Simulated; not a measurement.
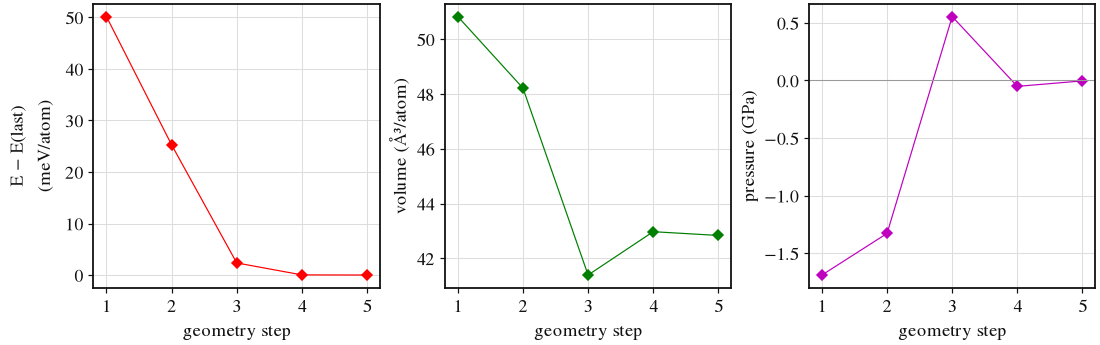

History of a geometry optimisation. The run: Cs3Sb (Fm-3m, 4 atoms in the cell), by DFT, LDA, plane waves, PAW; cutoff 420 eV, 4×4×4 k-mesh, Fermi–Dirac smearing of 0.02 eV. Atoms and cell relax. A closing SCF on a freshly chosen basis isn't drawn.

The optimisation met its thresholds at geometry 5, counting the start as the first. The energy fell by about 50 meV/atom from the first step to the last. All forces vanish by symmetry, so only the cell moves. The volume shrinks from 50.8 to 42.8 Å³ per atom (−16 %), overshooting to 41.4 at step 3, as the pressure goes from −1.7 GPa to about 0 GPa.

The LDA relaxation behind this (4 atoms in its input) took 5.9 s of wall time on 2 threads of Intel Xeon Platinum 8488C (Sapphire Rapids). The host was shared, so the time is rough. The program was a development build.
